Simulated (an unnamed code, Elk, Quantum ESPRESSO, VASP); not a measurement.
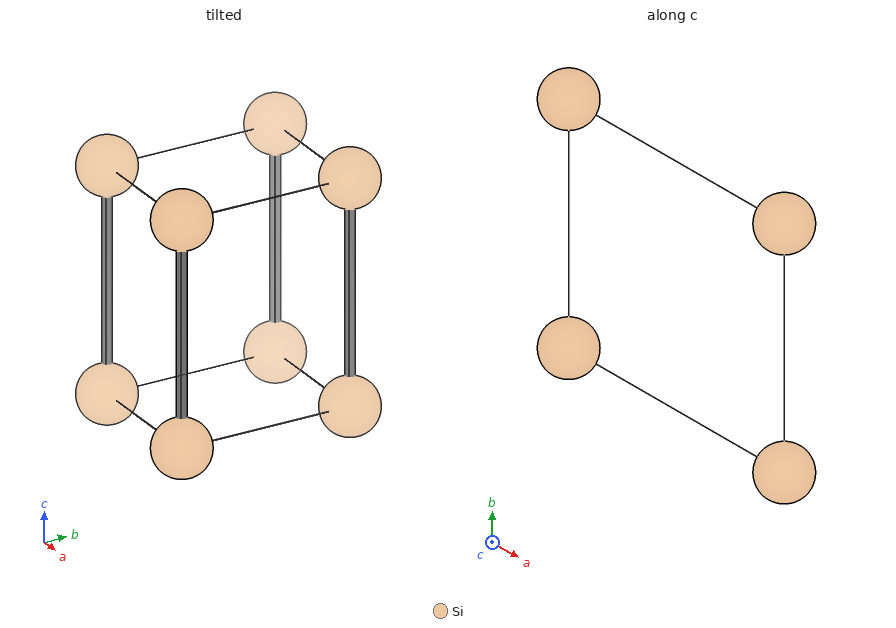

Si, simple hexagonal, space group P6/mmm (No. 191), a = 2.621 Å, b = 2.621 Å, c = 2.466 Å, α = 90.00°, β = 90.00°, γ = 120.00° (14.67 Å³/atom). The figure gives a ball-and-stick picture of the atoms, viewed slightly off an axis and along the c axis. The wireframe shows the conventional unit cell. The cell is a structure listed in the Materials Project. This isn't the form of Si at room conditions, which is diamond.

The cell was scaled uniformly, at fixed shape and fractional positions, in five programs or potential sets. Alike in all runs: functional PBE; k mesh 12 × 12 × 11 on the run's cell of 1 atom; occupations fermi-dirac, width 0.05 eV; no spin polarisation; no spin-orbit coupling.

Energies from Elk (all-electron):

| volume (Å³/atom) | E − E(lowest point) (meV/atom) |
| --- | --- |
| 13.788 | 43.38 |
| 14.081 | 24.73 |
| 14.375 | 11.65 |
| 14.668 | 3.58 |
| 14.961 | 0.00 |
| 15.255 | 0.44 |
| 15.548 | 4.48 |

Fit a third-order Birch-Murnaghan equation of state to these points.

V0 = 15.07 Å³/atom, B0 = 108 GPa and B0′ = 4.6. V0 lies 2.8 % above the volume of the cell as given.

The same fit in all programs:

| program | V0 (Å³/atom) | B0 (GPa) | B0′ |
| --- | --- | --- | --- |
| Elk (all-electron) | 15.07 | 108 | 4.6 |
| unnamed code (unnamed-code PAW soft_1) | ? | ? | ? |
| VASP (PBE potentials, release 64 Si) | 15.06 | 108 | 4.6 |
| unnamed-code LAPW (all-electron) | 15.07 | 108 | 4.6 |
| Quantum ESPRESSO (SSSP 1.3 efficiency) | 15.07 | 108 | 4.6 |

What does the unnamed code (unnamed-code PAW soft_1) give?

V0 = 15.07 Å³/atom, B0 = 108 GPa and B0′ = 4.6. The other rows span 15.06 to 15.07 Å³/atom and 108 to 108 GPa.

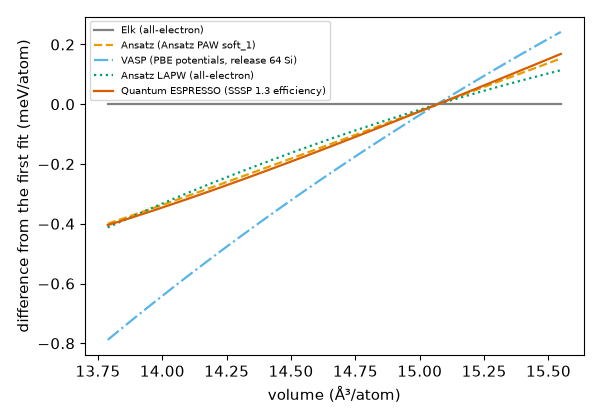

Each fitted curve, counted from its own minimum, less that of Elk (all-electron). With one functional throughout, the spread comes from potentials, basis sets and numerical settings; B0′ is uncertain by a few tenths over so narrow a range.

Caveat: the cell was scaled at fixed shape and fractional positions, which overstates the stiffness of a crystal with free parameters, most of all of layers and chains.

Wall-clock times: PBE equation of state in the unnamed code (2 runs), 6 to 35 s each on one thread. The times give a sense of scale. The hosts were shared, so the times are rough. The unnamed code was a development build. The version of Quantum ESPRESSO was 7.5.
